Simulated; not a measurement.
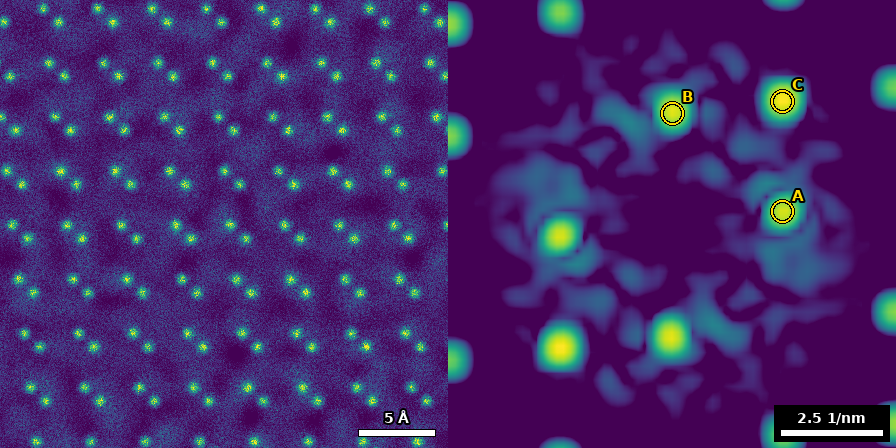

Dark-field STEM-like image of a crystal. The image is simulated as a sum over atoms of Z^1.7, blurred by a 0.56 Å probe (no channelling). The probe carries 25 % of its weight in a tail 2.5 times as wide. Shot noise and the speckle of an amorphous layer were added.

The right panel is the modulus of the image's Fourier transform on a logarithmic scale.

Which lattice spacings do the marked spots stand for, and what angle do A and B enclose?

Answer. A: 3.6 Å, B: 3.6 Å, C: 2.4 Å; A and B enclose about 84°.

The crystal is Ta2O5 (C2/c, No. 15) along [101]; the spots are (1 1 -1), (-1 1 1) and (020). Structure: the end point of a relaxation with the program, DFT, PAW plane waves, r2scan.

The run behind this (14 atoms in its input) took 5.1 min of wall time on 2 threads of Arm Neoverse V1. The host was shared, and the program was a development build.
